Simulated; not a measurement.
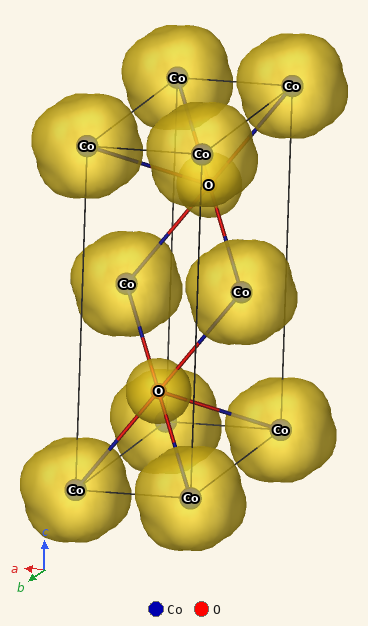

CoO. Isosurface of the spin density at +0.2 e/Å³ (yellow), seen at an oblique angle. Sticks mark near contacts.

Space group R-3m; a cell that goes back to a database of computed crystals (as listed there, or changed since), not necessarily the ambient phase; the SCF solution may not be the lowest one; the program warned that another magnetic order may lie lower; spin-polarised.

Level of theory: DFT PBE, scalar-relativistic, plane waves, PAW.

The density is the valence pseudo-density of a PAW calculation; it isn't the true density close to the nuclei.

```xyz
4
Lattice="1.5453 0.8922 2.2985 1.5453 -0.8922 -2.2985 -1.5453 4.4610 -2.2985" Properties=species:S:1:pos:R:3 pbc="T T T"
Co    0.0000    1.7844   -2.2985
Co    0.0000    0.0000    0.0000
O     1.5453    0.8922   -1.1492
O     0.0000    3.5688   -1.1492
```

Q: Where is the spin, and how is it ordered?

A: The largest spin moments sit on Co: +2.4 μB (×2) in one cell of 4 atoms, with smaller moments on other sites: O (up to +0.30 μB): parallel main moments (a ferromagnetic arrangement) in this solution. The cell of the calculation (4 atoms) carries 5.7 μB of net spin moment.

Time and hardware: the PBE single point behind this (4 atoms in its input) took 90 s of wall time on 2 threads of Arm Neoverse V2, with a peak memory of 1.4 GiB. The command was `dft run input.yaml --threads 2 --pin off --max-ram 5120MiB --backend cpu --events-out ev --progress --plain --runs-dir out`. The host was shared with other jobs. The program was a development build.
